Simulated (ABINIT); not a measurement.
Run report: ZrSe2, single-point calculation

ZrSe2 (P-3m1, 3 atoms in the cell), computed with Kohn-Sham DFT of a periodic cell, PBE, JTH PAW PBE v2.0, no spin polarisation (ABINIT 10.8.3).

The structure derives from an entry of the Crystallography Open Database.

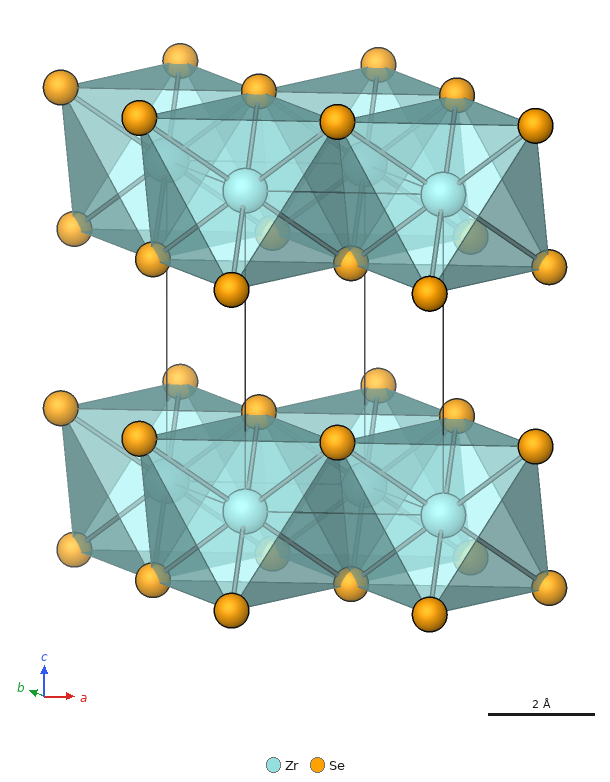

**Figure 1.** The structure as given in the input (polyhedral view of the cell of the calculation, seen slightly off an axis; polyhedra are completed across the faces of the cell).

Input file
```
# Pseudopotentials
pp_dirpath "./"
pseudos "Zr.GGA_PBE-JTH.xml, Se.GGA_PBE-JTH.xml"

# Structure
acell 3*1.0 Angstrom
rprim
     3.7980000000     0.0000000000     0.0000000000
    -1.8990000000     3.2891644836     0.0000000000
     0.0000000000     0.0000000000     6.1920000000
ntypat 2
znucl 40 34
natom 3
typat 1 2 2
xred
     0.0000000000     0.0000000000     0.0000000000
     0.6666666667     0.3333333333     0.7500000000
     0.3333333333     0.6666666667     0.2500000000

# Plane-wave basis
ecut 462.593566 eV
pawecutdg 34.0

# k points
kptopt 1
ngkpt 3 3 2
nshiftk 1
shiftk 0.0 0.0 0.0

# Exchange and correlation
ixc 11

# Bands and occupations
nband 16
occopt 3
tsmear 0.05 eV

# SCF cycle
nstep 100
tolvrs 1.0e-9

# Output
iomode 3
prtwf 0
prtden 0
prteig 0
prtebands 0
enunit 1
prtvol 2
```

Run on 1 thread of Arm Neoverse V1, 24 GiB of memory available, shared host.

Run as:
```bash
abinit run.abi > log 2>&1
```

The program's output
```
.Version 10.8.3 of ABINIT
 Symmetries : space group P-3 m 1 (#164); Bravais hP (primitive hexag.)
================================================================================
 Values of the parameters that define the memory need of the present run
     intxc =       0    ionmov =       0      iscf =      17    lmnmax =      18
     lnmax =       6     mgfft =      45  mpssoang =       3    mqgrid =    3072
     natom =       3  nloc_mem =       2    nspden =       1   nspinor =       1
    nsppol =       1      nsym =      12    n1xccc =       1    ntypat =       2
    occopt =       3   xclevel =       2
       mpw =        1752          nfft =       40500          nkpt =           6
 PAW method is used; the additional fine FFT grid is defined by:
   mgfftf=        64    nfftf =    102400
================================================================================
================================================================================

--------------------------------------------------------------------------------
------------- Echo of variables that govern the present computation ------------
--------------------------------------------------------------------------------
 -outvars: echo values of preprocessed input variables --------
            acell      1.8897261259E+00  1.8897261259E+00  1.8897261259E+00 Bohr
              amu      9.12240000E+01  7.89600000E+01
             ecut      1.70000000E+01 Hartree
           enunit           1
              ixc          11
         kptrlatt        3    0    0      0    3    0      0    0    2
          kptrlen      2.15315395E+01
            natom           3
            nband          16
            ngfft          30      30      45
          ngfftdg          40      40      64
             nkpt           6
            nstep         100
             nsym          12
           ntypat           2
           occopt           3
        pawecutdg      3.40000000E+01 Hartree
         pawxcdev           0
           prtden           0
        prtebands           0
           prteig           0
           prtvol           2
            prtwf           0
            rprim      3.7980000000E+00  0.0000000000E+00  0.0000000000E+00
                      -1.8990000000E+00  3.2891644836E+00  0.0000000000E+00
                       0.0000000000E+00  0.0000000000E+00  6.1920000000E+00
          spgroup         164
           tolvrs      1.00000000E-09
           tsmear      1.83746611E-03 Hartree
            typat      1  2  2
           useylm           1
           xangst      0.0000000000E+00  0.0000000000E+00  0.0000000000E+00
                       1.8990000000E+00  1.0963881612E+00  4.6440000000E+00
                       3.8049734892E-17  2.1927763224E+00  1.5480000000E+00
            xcart      0.0000000000E+00  0.0000000000E+00  0.0000000000E+00
                       3.5885899131E+00  2.0718733524E+00  8.7758881287E+00
                       7.1903578110E-17  4.1437467047E+00  2.9252960429E+00
             xred      0.0000000000E+00  0.0000000000E+00  0.0000000000E+00
                       6.6666666667E-01  3.3333333333E-01  7.5000000000E-01
                       3.3333333333E-01  6.6666666667E-01  2.5000000000E-01
            znucl       40.00000   34.00000

================================================================================

 chkinp: Checking input parameters for consistency.

================================================================================
== DATASET  1 ==================================================================

--- !DatasetInfo
iteration_state: {dtset: 1, }
dimensions: {natom: 3, nkpt: 6, mband: 16, nsppol: 1, nspinor: 1, nspden: 1, mpw: 1752, }
cutoff_energies: {ecut:  17.0, pawecutdg:  34.0, }
electrons: {nelect:   2.40000000E+01, charge:   0.00000000E+00, occopt:   3.00000000E+00, tsmear:   1.83746611E-03, }
meta: {optdriver: 0, ionmov: 0, optcell: 0, iscf: 17, paral_kgb: 0, }
...

 Exchange-correlation functional for the present dataset will be:
  GGA: Perdew-Burke-Ernzerhof functional - ixc=11
  J.P.Perdew, K.Burke, M.Ernzerhof, PRL 77, 3865 (1996)

 Real(R)+Recip(G) space primitive vectors, cartesian coordinates (Bohr,Bohr^-1):
 R(1)=  7.1771798  0.0000000  0.0000000  G(1)=  0.1393305  0.0804425  0.0000000
 R(2)= -3.5885899  6.2156201  0.0000000  G(2)=  0.0000000  0.1608850  0.0000000
 R(3)=  0.0000000  0.0000000 11.7011842  G(3)=  0.0000000  0.0000000  0.0854614
 Unit cell volume ucvol=  5.2199711E+02 bohr^3
 Angles (23,13,12)=  9.00000000E+01  9.00000000E+01  1.20000000E+02 degrees

 Coarse grid specifications (used for wave-functions):

 getcut: wavevector=  0.0000  0.0000  0.0000  ngfft=  30  30  45
         ecut(hartree)=     17.000   => boxcut(ratio)=   2.02597

 Fine grid specifications (used for densities):

 getcut: wavevector=  0.0000  0.0000  0.0000  ngfft=  40  40  64
         ecut(hartree)=     34.000   => boxcut(ratio)=   2.08375

--- Pseudopotential description ------------------------------------------------
- pspini: atom type   1  psp file is ./Zr.GGA_PBE-JTH.xml
 Pseudopotential format is: paw10
 basis_size (lnmax)=  6 (lmn_size= 18), orbitals=   0   0   1   1   2   2
 Spheres core radius: rc_sph= 2.22030268
 Shapefunction is BESSEL type: shapef(r,l)=aa(1,l)*jl(q(1,l)*r)+aa(2,l)*jl(q(2,l)*r)
 Radius for shape functions =  2.22030268
 Compensation charge density is not taken into account in XC energy/potential

- pspini: atom type   2  psp file is ./Se.GGA_PBE-JTH.xml
 Pseudopotential format is: paw10
 basis_size (lnmax)=  4 (lmn_size=  8), orbitals=   0   0   1   1
 Spheres core radius: rc_sph= 2.21132333
 Shapefunction is BESSEL type: shapef(r,l)=aa(1,l)*jl(q(1,l)*r)+aa(2,l)*jl(q(2,l)*r)
 Radius for shape functions =  2.00656599
 Compensation charge density is not taken into account in XC energy/potential

   1.87172840E+03                                ecore*ucvol(ha*bohr**3)
--------------------------------------------------------------------------------

================================================================================

--- !BeginCycle
iteration_state: {dtset: 1, }
solver: {iscf: 17, nstep: 100, nline: 4, wfoptalg: 10, }
tolerances: {tolvrs: 1.00E-09, }
...

     iter   Etot(hartree)      deltaE(h)  residm     nres2
 ETOT  1  -66.759996890843    -6.676E+01 1.613E-01 1.024E+01
 ETOT  2  -66.809445471926    -4.945E-02 6.892E-03 2.113E+00
 ETOT  3  -66.806647914643     2.798E-03 5.104E-04 4.240E-01
 ETOT  4  -66.806836027663    -1.881E-04 6.996E-04 1.667E-02
 ETOT  5  -66.806761803176     7.422E-05 3.198E-05 2.226E-03
 ETOT  6  -66.806762507586    -7.044E-07 4.438E-05 1.912E-04
 ETOT  7  -66.806763369890    -8.623E-07 2.992E-05 4.775E-05
 ETOT  8  -66.806764381193    -1.011E-06 2.195E-05 9.082E-06
 ETOT  9  -66.806764512422    -1.312E-07 2.154E-05 7.897E-07
 ETOT 10  -66.806764514083    -1.661E-09 1.746E-05 3.368E-08
 ETOT 11  -66.806764515426    -1.342E-09 1.542E-05 1.260E-08
 ETOT 12  -66.806764515477    -5.160E-11 1.476E-05 8.181E-10

 At SCF step   12       nres2   =  8.18E-10 < tolvrs=  1.00E-09 =>converged.

 Cartesian components of stress tensor (hartree/bohr^3)
  sigma(1 1)= -1.02665064E-04  sigma(3 2)=  0.00000000E+00
  sigma(2 2)= -1.02665064E-04  sigma(3 1)=  0.00000000E+00
  sigma(3 3)= -8.00278734E-05  sigma(2 1)=  0.00000000E+00

--- !ResultsGS
iteration_state: {dtset: 1, }
comment   : Summary of ground state results
lattice_vectors:
- [  7.1771798,   0.0000000,   0.0000000, ]
- [ -3.5885899,   6.2156201,   0.0000000, ]
- [  0.0000000,   0.0000000,  11.7011842, ]
lattice_lengths: [   7.17718,    7.17718,   11.70118, ]
lattice_angles: [ 90.000,  90.000, 120.000, ] # degrees, (23, 13, 12)
lattice_volume:   5.2199711E+02
convergence: {deltae: -5.160E-11, res2:  8.181E-10, residm:  1.476E-05, diffor: null, }
etotal    :  -6.68067645E+01
entropy   :   0.00000000E+00
fermie    :   1.24987525E-01
cartesian_stress_tensor: # hartree/bohr^3
- [ -1.02665064E-04,   0.00000000E+00,   0.00000000E+00, ]
- [  0.00000000E+00,  -1.02665064E-04,   0.00000000E+00, ]
- [  0.00000000E+00,   0.00000000E+00,  -8.00278734E-05, ]
pressure_GPa:   2.7985E+00
xred      :
- [  0.0000E+00,   0.0000E+00,   0.0000E+00, Zr]
- [  6.6667E-01,   3.3333E-01,   7.5000E-01, Se]
- [  3.3333E-01,   6.6667E-01,   2.5000E-01, Se]
cartesian_forces: # hartree/bohr
- [ -2.50111723E-29,   4.33206212E-29,  -0.00000000E+00, ]
- [  5.00223447E-29,   1.73282485E-28,  -2.48062377E-03, ]
- [ -2.50111723E-29,  -2.16603106E-28,   2.48062377E-03, ]
force_length_stats: {min:   5.00223447E-29, max:   2.48062377E-03, mean:   1.65374918E-03, }
...

 Integrated electronic density in atomic spheres:
 ------------------------------------------------
 Atom  Sphere_radius  Integrated_density
    1        2.22030          8.91810249
    2        2.21132          4.02621868
    3        2.21132          4.02621868

================================================================================

 ----iterations are completed or convergence reached----

 Mean square residual over all n,k,spin=   27.144E-08; max=  14.764E-06
   0.0000  0.0000  0.0000    1  3.66772E-08 kpt; spin; max resid(k); each band:
  6.72E-14 5.21E-14 1.60E-14 1.60E-14 3.10E-13 7.47E-13 1.77E-13 3.41E-13
  4.41E-14 2.70E-14 2.51E-14 5.01E-13 1.94E-14 2.56E-14 3.40E-13 3.67E-08
   0.3333  0.0000  0.0000    1  1.12550E-05 kpt; spin; max resid(k); each band:
  5.72E-14 8.64E-14 4.96E-14 2.94E-14 5.61E-13 6.82E-13 1.92E-13 3.81E-13
  1.74E-13 4.56E-14 1.74E-13 3.66E-13 9.71E-14 1.10E-13 6.11E-13 1.13E-05
   0.3333  0.3333  0.0000    1  2.00891E-12 kpt; spin; max resid(k); each band:
  4.24E-14 7.68E-14 7.74E-14 3.38E-14 5.47E-13 5.98E-13 6.75E-14 1.72E-13
  1.83E-13 3.38E-13 3.35E-13 5.87E-14 8.77E-14 2.41E-13 2.01E-12 2.79E-13
   0.0000  0.0000  0.5000    1  2.70034E-09 kpt; spin; max resid(k); each band:
  7.61E-14 5.18E-14 1.47E-14 1.47E-14 1.69E-13 6.48E-13 1.24E-13 2.06E-13
  2.42E-13 3.92E-13 2.31E-14 2.33E-14 2.46E-14 2.03E-14 1.27E-13 2.70E-09
   0.3333  0.0000  0.5000    1  1.47637E-05 kpt; spin; max resid(k); each band:
  5.42E-14 8.52E-14 5.22E-14 3.17E-14 6.06E-13 5.69E-13 2.98E-13 1.71E-13
  6.89E-14 3.54E-13 2.18E-13 3.04E-13 8.88E-14 3.64E-13 2.82E-12 1.48E-05
   0.3333  0.3333  0.5000    1  6.47491E-13 kpt; spin; max resid(k); each band:
  4.85E-14 6.88E-14 7.12E-14 3.05E-14 5.43E-13 6.47E-13 2.18E-13 2.13E-13
  1.00E-13 5.66E-14 2.86E-13 3.34E-13 4.46E-14 1.69E-13 1.77E-13 4.92E-13
 reduced coordinates (array xred) for    3 atoms
       0.000000000000      0.000000000000      0.000000000000
       0.666666666667      0.333333333333      0.750000000000
       0.333333333333      0.666666666667      0.250000000000
 rms dE/dt=  1.3683E-02; max dE/dt=  2.9026E-02; dE/dt below (all hartree)
    1       0.000000000000      0.000000000000      0.000000000000
    2      -0.000000000000     -0.000000000000      0.029026235595
    3       0.000000000000      0.000000000000     -0.029026235595

 cartesian coordinates (angstrom) at end:
    1      0.00000000000000     0.00000000000000     0.00000000000000
    2      1.89900000000000     1.09638816120000     4.64400000000000
    3      0.00000000000000     2.19277632240000     1.54800000000000

 cartesian forces (hartree/bohr) at end:
    1     -0.00000000000000     0.00000000000000    -0.00000000000000
    2      0.00000000000000     0.00000000000000    -0.00248062377015
    3     -0.00000000000000    -0.00000000000000     0.00248062377015
 frms,max,avg= 1.1693773E-03 2.4806238E-03   0.000E+00  0.000E+00  0.000E+00 h/b

 cartesian forces (eV/Angstrom) at end:
    1     -0.00000000000000     0.00000000000000    -0.00000000000000
    2      0.00000000000000     0.00000000000000    -0.12755880297850
    3     -0.00000000000000    -0.00000000000000     0.12755880297850
 frms,max,avg= 6.0131796E-02 1.2755880E-01   0.000E+00  0.000E+00  0.000E+00 e/A
 length scales=  1.889726125908  1.889726125908  1.889726125908 bohr
              =  1.000000000000  1.000000000000  1.000000000000 angstroms
 Fermi (or HOMO) energy (eV) =   3.40108   Average Vxc (eV)=  -9.66225
 Eigenvalues (   eV  ) for nkpt=   6  k points:
 kpt#   1, nband= 16, wtk=  0.05556, kpt=  0.0000  0.0000  0.0000 (reduced coord)
 -46.46036  -24.52987  -24.37372  -24.37372  -10.03072   -8.77009   -1.53538    0.40860
   0.40860    3.11811    3.11811    3.16503    4.13806    4.13806    4.65530    7.45486
 kpt#   2, nband= 16, wtk=  0.33333, kpt=  0.3333  0.0000  0.0000 (reduced coord)
 -46.45156  -24.51242  -24.49586  -24.40331   -9.26489   -8.83193   -0.74130   -0.16146
   0.09112    0.67149    1.85932    1.88154    3.80758    5.42446    5.71405    7.73140
 kpt#   3, nband= 16, wtk=  0.11111, kpt=  0.3333  0.3333  0.0000 (reduced coord)
 -46.44716  -24.49763  -24.49763  -24.48304   -8.83058   -8.83058   -0.59418   -0.40302
  -0.40302    0.83227    0.83227    1.41323    4.76983    5.71385    5.71385    7.17119
 kpt#   4, nband= 16, wtk=  0.05556, kpt=  0.0000  0.0000  0.5000 (reduced coord)
 -46.46036  -24.53012  -24.37370  -24.37370   -9.76510   -9.14785   -0.43280    0.45346
   0.45346    1.10827    2.95317    2.95317    4.11056    4.11056    5.04128    7.85268
 kpt#   5, nband= 16, wtk=  0.33333, kpt=  0.3333  0.0000  0.5000 (reduced coord)
 -46.45156  -24.51241  -24.49598  -24.40332   -9.17441   -8.92682   -0.97906   -0.51344
   0.56799    0.85189    2.02534    2.06936    3.70307    5.50694    5.79675    7.39866
 kpt#   6, nband= 16, wtk=  0.11111, kpt=  0.3333  0.3333  0.5000 (reduced coord)
 -46.44716  -24.49760  -24.49760  -24.48314   -8.83242   -8.83242   -0.56911   -0.56911
  -0.21057    0.79644    1.13660    1.13660    4.83108    5.31601    5.31601    7.97619
 Total charge density [el/Bohr^3]
)     Maximum=    7.2077E-01  at reduced coord.    0.9500    0.9750    0.0000
)Next maximum=    7.2077E-01  at reduced coord.    0.0250    0.9750    0.0000
)     Minimum=   -1.5868E-02  at reduced coord.    0.3250    0.6500    0.2500
)Next minimum=   -1.5868E-02  at reduced coord.    0.3250    0.6750    0.2500
   Integrated=    2.4000E+01

--- !EnergyTerms
iteration_state     : {dtset: 1, }
comment             : Components of total free energy in Hartree
kinetic             :  1.89193855198748E+01
hartree             :  1.71923382987390E+01
xc                  : -1.94167086737740E+01
Ewald energy        : -4.65199731660101E+01
psp_core            :  3.58570641510801E+00
local_psp           : -5.82989872724049E+01
PAW spherical_terms :  1.77315228802839E+01
internal            : -6.68067159981832E+01
'-kT*entropy'       : -4.40832287320598E-05
total_energy        : -6.68067600814120E+01
total_energy_eV     : -1.81790455241789E+03
...

--- !EnergyTermsDC
iteration_state     : {dtset: 1, }
comment             : '"Double-counting" decomposition of free energy'
band_energy         : -9.85851853135542E+00
Ewald energy        : -4.65199731660101E+01
psp_core            :  3.58570641510801E+00
xc_dc               : -2.17484229047673E+01
PAW spherical_terms :  7.73448775477623E+00
internal            : -6.68067204322485E+01
'-kT*entropy'       : -4.40832287320598E-05
total_energy_dc     : -6.68067645154772E+01
total_energy_dc_eV  : -1.81790467307495E+03
...

--- !EnergyTermsWithPAWCore
iteration_state     : {dtset: 1, }
comment             : 'Components of total free energy, including PAW core contributions'
Total energy        : -8.45912269695206E+03
Total energy DC     : -8.45912270138612E+03
Total energy (eV)   : -2.30184455008907E+05
Total energy DC (eV): -2.30184455129564E+05
...

 Cartesian components of stress tensor (hartree/bohr^3)
  sigma(1 1)= -1.02665064E-04  sigma(3 2)=  0.00000000E+00
  sigma(2 2)= -1.02665064E-04  sigma(3 1)=  0.00000000E+00
  sigma(3 3)= -8.00278734E-05  sigma(2 1)=  0.00000000E+00

-Cartesian components of stress tensor (GPa)         [Pressure=  2.7985E+00 GPa]
- sigma(1 1)= -3.02051047E+00  sigma(3 2)=  0.00000000E+00
- sigma(2 2)= -3.02051048E+00  sigma(3 1)=  0.00000000E+00
- sigma(3 3)= -2.35450132E+00  sigma(2 1)=  0.00000000E+00

== END DATASET(S) ==============================================================
================================================================================

 -outvars: echo values of variables after computation  --------
            acell      1.8897261259E+00  1.8897261259E+00  1.8897261259E+00 Bohr
           etotal     -6.6806764515E+01
            fcart     -2.5011172339E-29  4.3320621248E-29 -0.0000000000E+00
                       5.0022344679E-29  1.7328248499E-28 -2.4806237701E-03
                      -2.5011172339E-29 -2.1660310624E-28  2.4806237701E-03
            rprim      3.7980000000E+00  0.0000000000E+00  0.0000000000E+00
                      -1.8990000000E+00  3.2891644836E+00  0.0000000000E+00
                       0.0000000000E+00  0.0000000000E+00  6.1920000000E+00
           strten     -1.0266506426E-04 -1.0266506437E-04 -8.0027873353E-05
                       0.0000000000E+00  0.0000000000E+00  0.0000000000E+00
           xangst      0.0000000000E+00  0.0000000000E+00  0.0000000000E+00
                       1.8990000000E+00  1.0963881612E+00  4.6440000000E+00
                       3.8049734892E-17  2.1927763224E+00  1.5480000000E+00
             xred      0.0000000000E+00  0.0000000000E+00  0.0000000000E+00
                       6.6666666667E-01  3.3333333333E-01  7.5000000000E-01
                       3.3333333333E-01  6.6666666667E-01  2.5000000000E-01
 Calculation completed.
```

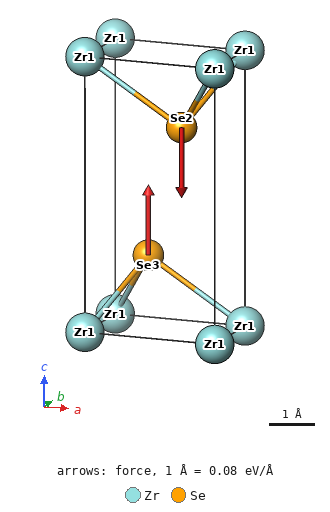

**Figure 2.** Forces on the atoms as red arrows (ball-and-stick view of the cell of the calculation, seen slightly off an axis; atoms are numbered from 1 in the order of the input). The largest act on Se2, Se3 (0.13 eV/Å). 

Key numbers

| quantity | value |
| --- | --- |
| outcome | converged |
| space group (tolerance 0.01 Å) | P-3m1 (164) |
| electrons treated | 24 |
| free energy | −1817.9047 eV |
| Fermi energy | 3.401 eV |
| gap on the k-point mesh | 0.54 eV |
| pressure | 2.80 GPa |
| largest force (length of the vector) | 0.128 eV/Å |
| wall time | 10 s |
| peak memory | 0.11 GiB |

Remarks

The k-point mesh may be coarse for a cell of this size, so the results may not be converged.
